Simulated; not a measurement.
System: Ca₂NiN₂, space group I4/mmm (No. 139).

The given structure:
```yaml
crystal:
  lattice:
    - [-1.78603, 1.78603, 6.09726]
    - [1.78603, -1.78603, 6.09726]
    - [1.78603, 1.78603, -6.09726]
  atoms:
    - { symbol: Ca, position: [0.34681, 0.34681, 0.00000] }
    - { symbol: Ca, position: [0.65319, 0.65319, 0.00000] }
    - { symbol: Ni, position: [0.00000, 0.00000, 0.00000] }
    - { symbol: N, position: [0.14331, 0.14331, 0.00000] }
    - { symbol: N, position: [0.85669, 0.85669, 0.00000] }
```

Calculation: several magnetic starts of one crystal ranked at fixed atoms, signs over the magnetic atoms (u up, d down), a propagation vector with a half doubling the cell with reversed moments; plane-wave DFT of a periodic cell. Level: PBE.

| setting | value |
| --- | --- |
| cell charge | 0 e |
| exact exchange fraction | 0 |
| potentials | PAW default |
| wave cutoff | 420 eV |
| k mesh | 14x14x14 |
| k shift | none |
| occupation rule | Gaussian |
| occupation width | 0.1 eV |

The k mesh is that of the cell as given; doubled cells use half as many points along the doubled vectors; key: 1 = non-magnetic; 2 = ferromagnetic; 3 = parallel large; 4 = antiferromagnetic doubled q=(0 0 1/2); 5 = antiferromagnetic doubled q=(1/2 1/2 1/2); 6 = parallel small.

What does the calculation give for the energy above the lowest of each magnetic start?

Among these starts the lowest is no. 4; the next, no. 5, is 11.1 meV/atom higher.

```
magnetic start  energy above the lowest (meV/atom)  largest site moment (μB)        final order
         no. 1                                43.1                     0.000       non-magnetic
         no. 2                                15.9                     0.971      ferromagnetic
         no. 3                                15.9                     0.971      ferromagnetic
         no. 4                                 0.0                     0.958  antiferromagnetic
         no. 5                                11.1                     0.950  antiferromagnetic
         no. 6                                15.9                     0.971      ferromagnetic
```

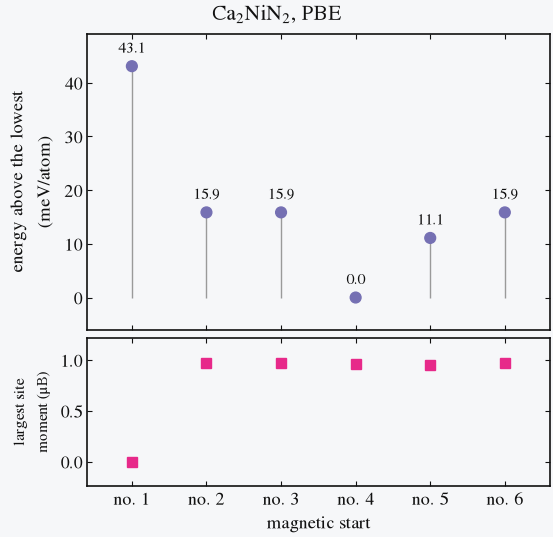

Time and hardware: 6 timed runs behind this (PBE single point; inputs of 5 to 10 atoms) needed 15 s to 2.5 min of wall time each (median 88 s), on one thread of Intel Xeon Platinum 8581C (Emerald Rapids). Launch command: `dft run input.yaml --threads 1 --pin off --max-ram 2560MiB --backend cpu --events-out ev --progress --plain --runs-dir out`. The hosts were shared, so the times are rough. The program was a development build.
